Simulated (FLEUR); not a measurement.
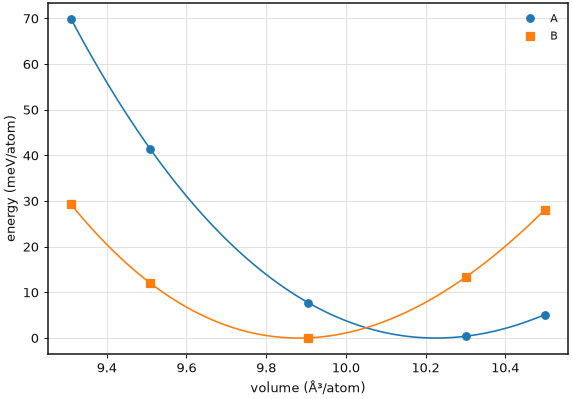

The figure shows the energy against volume, with one curve for each functional, for HfB₂ (space group P6/mmm). The labels are replaced by letters. In alphabetical order the cases are: BLYP; r2SCAN.

Computed with FLEUR MaX-R8.1 (later development tree): all-electron LAPW DFT, no spin polarisation; energies at scaled volumes of the given cell, shape and fractions fixed, counted from the fit's minimum, third-order Birch-Murnaghan fit. All runs: no spin polarisation.

k mesh 10×10×8; occupations Fermi–Dirac; smearing width 0.05 eV; potentials all electron.

**Which letter stands for which functional?**

A: BLYP; B: r2SCAN.

Keep in mind: the atomic fractions, and in a volume scan the shape, are frozen while scaling, which makes layered, chain and framework solids too stiff.
